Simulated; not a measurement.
System: ZrC, space group Fm-3m (No. 225).

Starting cell:
```
Zr C
1.0
     0.00000    2.35021    2.35021
     2.35021    0.00000    2.35021
     2.35021    2.35021    0.00000
Zr C
1 1
Direct
  0.50000 0.50000 0.50000
  0.00000 0.00000 0.00000
```

One of the inputs:
```
crystal:
  lattice:
    - [0.0, 2.35021, 2.35021]
    - [2.35021, 0.0, 2.35021]
    - [2.35021, 2.35021, 0.0]
  atoms:
    - { symbol: Zr, position: [0.5, 0.5, 0.5] }
    - { symbol: C, position: [0.0, 0.0, 0.0] }
kpoints:
  mp_grid: { grid: [15, 15, 15] }
  band_path:
    path:
      - [0.0, 0.0, 0.0]
      - [0.5, 0.0, 0.5]
      - [0.625, 0.25, 0.625]
      - [0.375, 0.375, 0.75]
      - [0.0, 0.0, 0.0]
      - [0.5, 0.5, 0.5]
      - [0.5, 0.25, 0.75]
      - [0.5, 0.0, 0.5]
    npoints: 14
scf:
  occupations: { method: fermi_dirac, width: 0.05 }
hamiltonian:
  xc: pbe
  pseudopotentials: { kind: all_electron, lapw: { basis_error: 0.0005 } }
output:
  forces: true
  stress: true
  eigenvalues: true
  fatbands: true
  populations: true
  dos: { projected: true, de: 0.2, e_range: [-14, 8] }
```

Run as:
```bash
dft run input.yaml --threads 1 --pin off --max-ram 2048MiB --backend cpu --events-out ev --progress --plain --runs-dir out
```

Computed with an electronic-structure code: periodic Kohn-Sham DFT of a crystal at fixed atoms, scaled to the stated factor times the given cell; pressure positive in compression, energy less spherical unpolarised free atoms. Level: PBE.

method all-electron LAPW; relativity scalar; k mesh 15×15×15; occupations Fermi–Dirac; smearing width 0.05 eV; basis error target 0.5 (meV/atom); nucleus Gaussian.

V(given) is 12.98 Å³/atom.

Predict the energy less free atoms and pressure against V/V(given). The V/V(given) takes the values 0.96, 0.98, 1.00, 1.02, 1.04.

A third-order Birch–Murnaghan fit gives V0 = 13.05 Å³/atom, B0 = 222 GPa and B′ = 3.7. The energy less free atoms is −9.1052 eV/atom at V/V(given) 0.96 and −9.1152 eV/atom at 1.04; the lowest computed point is at V/V(given) 1.00 (−9.1250 eV/atom), and no other minimum shows among the points. The pressure falls from 11.3 GPa at V/V(given) 0.96 to −7.0 GPa at 1.04, and changes sign near 1.01.

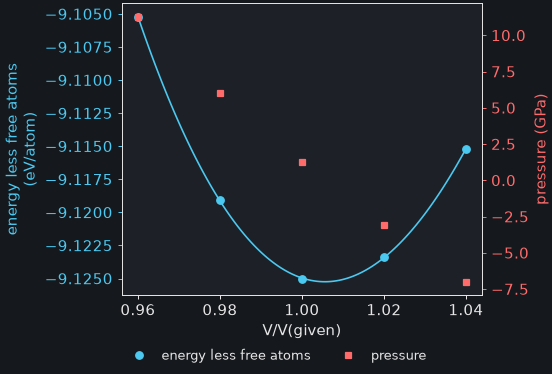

Time and hardware: 5 timed runs behind this (inputs of 2 atoms) took 16 to 26 s of wall time each (median 18 s), on one thread of Arm Neoverse V2. The hosts were shared, so the times are rough. The program was a development build.
